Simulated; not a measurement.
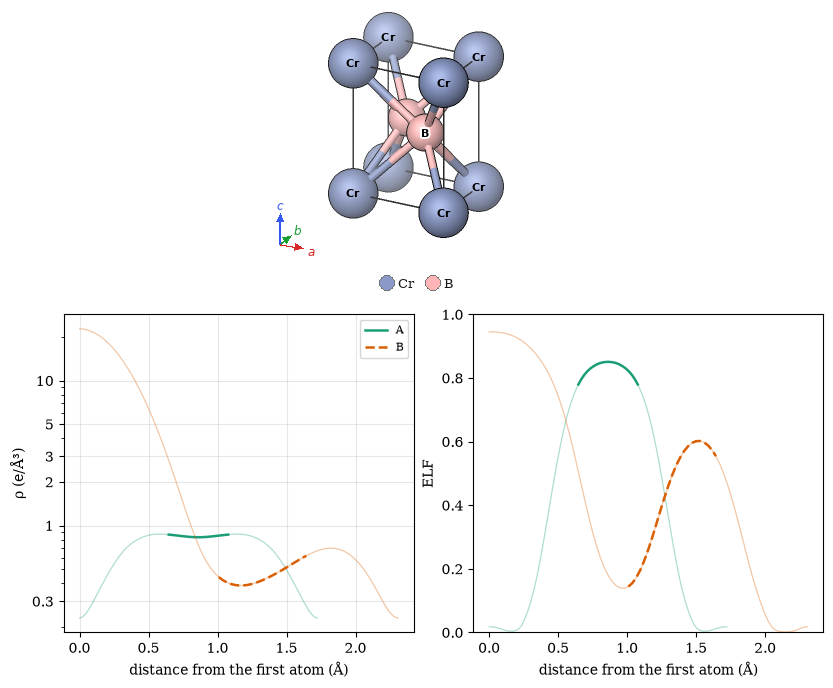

*CrB$_{2}$. Valence charge density (pseudo) and ELF along straight lines between neighbouring atoms. Thin, pale parts lie inside the atomic spheres. The structure is drawn too.*

Space group P6/mmm; changed on purpose from its base cell (volume × 1.03, shape and atoms relaxed); computed pressure about −6 GPa in this cell; spin-polarised.

Theory: DFT PBE, scalar-relativistic, plane waves, PAW.

The density is the valence pseudo-density of a PAW calculation; it isn't the true density close to the nuclei.

```xyz
3
Lattice="2.9850 0.0000 0.0000 -1.4925 2.5851 0.0000 0.0000 0.0000 3.0654" Properties=species:S:1:pos:R:3 pbc="T T T"
Cr    0.0000    0.0000    0.0000
B     0.0000    1.7234    1.5327
B     1.4925    0.8617    1.5327
```

Question: Which curve belongs to which contact (B–B and Cr–B)? The first atom named is at distance zero.

Answer: Curve A: B–B (1.72 Å): ρ is about 0.83 e/Å³ halfway; the ELF peaks at about 0.85 between the atoms. Curve B: Cr–B (2.31 Å): ρ at the midpoint is about 0.39 e/Å³; the ELF peaks at about 0.60 in the valence shell of B, 0.8 Å from its nucleus, and is about 0.25 at the midpoint.

Cost: the PBE fixed-volume relaxation behind this (3 atoms in its input) took 31 s (wall time) on one thread of Intel Xeon 6975P-C (Granite Rapids), with a peak memory of 0.55 GiB. The command was `dft run input.yaml --threads 1 --pin off --max-ram 2560MiB --backend cpu --events-out ev --progress --plain --runs-dir out`. The host was shared with other jobs. The program was a development build.
